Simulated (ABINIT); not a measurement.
Run report: BN, dielectric calculation (part 3 of 3)

Continued. System: BN (P6₃/mmc, 4 atoms in the cell). Method: Kohn-Sham DFT of a periodic cell, PBEsol, PseudoDojo NC SR PBEsol v0.4.1 standard, no spin polarisation (ABINIT 10.8.3); cutoff 979.61 eV, 10×10×4 k-mesh, fixed occupations. The structure derives from an entry of the Crystallography Open Database.

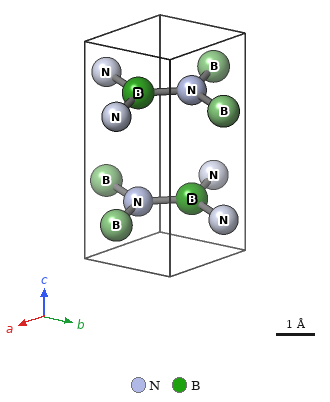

**Figure 1.** The structure (ball-and-stick view of the cell of the calculation, seen at an oblique angle; neighbours outside the cell are drawn fainter).

### File anaddb.abo, continued
```
 Effective charge tensors after
 imposition of the charge neutrality (if requested by user),
 and eventual restriction to some part :
   atom    displacement
         1         1   -2.698142E+00    0.000000E+00    0.000000E+00
         1         2   -6.305435E-17   -2.698142E+00    0.000000E+00
         1         3    0.000000E+00    0.000000E+00   -7.565363E-01
         2         1   -2.698142E+00    0.000000E+00    0.000000E+00
         2         2   -6.305435E-17   -2.698142E+00    0.000000E+00
         2         3    0.000000E+00    0.000000E+00   -7.565363E-01
         3         1    2.698142E+00    0.000000E+00    0.000000E+00
         3         2    6.305435E-17    2.698142E+00    0.000000E+00
         3         3    0.000000E+00    0.000000E+00    7.565363E-01
         4         1    2.698142E+00    0.000000E+00    0.000000E+00
         4         2    6.305435E-17    2.698142E+00    0.000000E+00
         4         3    0.000000E+00    0.000000E+00    7.565363E-01
 Now, the imaginary part of the dynamical matrix is zeroed

================================================================================

 anaddb : the run completed successfully.
```

The run was set up as follows.

### Input file
```
# Datasets
ndtset 3

# Pseudopotentials
pp_dirpath "./"
pseudos "N.upf, B.upf"

# Structure
acell 3*1.0
rprim
     4.7209893936     0.0000000000     0.0000000000
    -2.3604946968     4.0884967459     0.0000000000
     0.0000000000     0.0000000000    12.5396556452
ntypat 2
znucl 7 5
natom 4
typat 1 1 2 2
xred
            2/3            1/3            1/4
            1/3            2/3            3/4
            2/3            1/3            3/4
            1/3            2/3            1/4

# Plane-wave basis
ecut 979.609905 eV

# k points
ngkpt 10 10 4
nshiftk 1
shiftk 0.0 0.0 0.5

# Exchange and correlation
ixc -116133

# Bands and occupations
nband 8
occopt 1

# SCF cycle
nstep 80
diemac 6.0

# Output
prteig 0
prtebands 0
prtwf 0
prtden 0
prtpot 0

# Dataset 1: ground state
kptopt1 1
tolvrs1 1.0e-15
prtwf1 1

# Dataset 2: derivatives of the wave functions by k
iscf2 -3
rfelfd2 2
rfdir2 1 1 1
getwfk2 1
kptopt2 2
nqpt2 1
qpt2 0.0 0.0 0.0
tolwfr2 1.0e-18
prtwf2 1

# Dataset 3: response at q = 0 to electric field
rfelfd3 3
rfdir3 1 1 1
getwfk3 1
getddk3 2
kptopt3 2
nqpt3 1
qpt3 0.0 0.0 0.0
tolvrs3 1.0e-9
```

### File mrgddb.in
```
merged_DDB
BN
2
runo_DS1_DDB
runo_DS3_DDB
```

### File anaddb.abi
```
ddb_filepath "merged_DDB"
output_file "anaddb.abo"
outdata_prefix "ana"
asr 1
chneut 1
dipdip 1
dieflag 2
enunit 0
```

Launch command:
```bash
abinit run.abi > log 2>&1
mrgddb < mrgddb.in > mrgddb.log 2>&1
anaddb anaddb.abi > anaddb.log 2>&1
```

### Summary

- outcome: converged
- space group (tolerance 0.01 Å): P6₃/mmc (194)
- electrons treated: 16
- free energy: −727.6006 eV
- Fermi energy of the self-consistent step: 2.827 eV
- pressure: 1.98 GPa
- largest force (length of the vector): under 0.001 eV/Å
- ε∞ (xx, yy, zz): 4.76, 4.76, 2.73
- Born charges (mean of the diagonal): N1, N2 (−2.05 e); B3, B4 (2.05 e)
- hardware: 1 thread of Arm Neoverse V2, 24 GiB of memory available, shared host

### Remarks

Points of doubt noted for this run: cutoff too low for stress.
